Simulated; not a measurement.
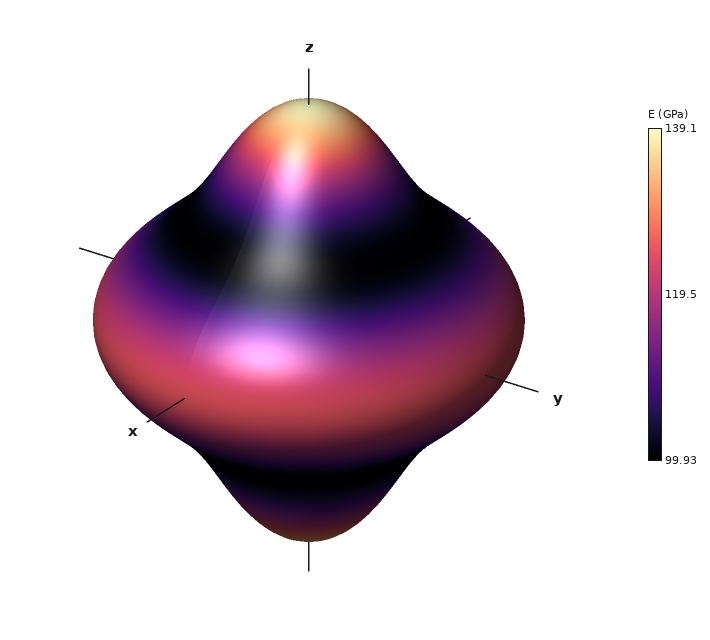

How it was computed, with an electronic-structure code: plane-wave DFT, no spin polarisation; elastic constants in Voigt order on the axes of the given cell. Level: PBEsol.

k mesh 8×8×4; occupations Fermi–Dirac; smearing width 0.05 eV; potentials built-in PAW; wave cutoff 420 eV; density cutoff 1680 eV; program settings xc grid level 2, xc grid task forces.

The given structure:
```xyz
4
Lattice="3.9976 0.0000 0.0000 -1.9988 3.4620 0.0000 0.0000 0.0000 6.5994" Properties=species:S:1:pos:R:3 pbc="T T T"
Ge    0.0000    2.3080    6.1843
Ge    1.9988    1.1540    2.8846
Ge    0.0000    2.3080    3.7148
Ge    1.9988    1.1540    0.4151
```

Caption: Young's modulus as a surface whose radius and colour give its value in each direction for Ge, space group P6_3/mmc (No. 194).

Over all directions E runs from 100 to 139 GPa, a ratio of 1.39. E is 125 GPa along x, 125 GPa along y and 139 GPa along z, and 101 GPa along the body diagonal x + y + z. The Hill averages are K = 65 GPa and G = 46 GPa; K/G = 1.40.

Input of the run:
```
crystal:
  lattice:
    - [3.9975858431, 0.0, 0.0]
    - [-1.9987929216, 3.462010894, 0.0]
    - [0.0, 0.0, 6.59937795]
  atoms:
    - { symbol: Ge, position: [0.3333333333, 0.6666666667, 0.93709875] }
    - { symbol: Ge, position: [0.6666666667, 0.3333333333, 0.43709875] }
    - { symbol: Ge, position: [0.3333333333, 0.6666666667, 0.56290125] }
    - { symbol: Ge, position: [0.6666666667, 0.3333333333, 0.06290125] }
hamiltonian:
  xc: pbesol
  pseudopotentials: { kind: paw }
kpoints:
  mp_grid: { grid: [8, 8, 4] }
scf:
  occupations: { method: fermi_dirac, width: 0.05 }
output:
  forces: true
  stress: true
elastic:
  mode: relaxed_ion
  stencil: two_point
```

Command:
```bash
dft run input.yaml --threads 2 --pin off --max-ram 5632MiB --backend cpu --events-out ev --progress --plain --runs-dir out
```

Run time: the PBEsol elastic-constant run behind this (4 atoms in its input) needed 1.7 min of wall time on 2 threads of Arm Neoverse V2, with a peak memory of 0.49 GiB. The host was shared, and the program was a development build.
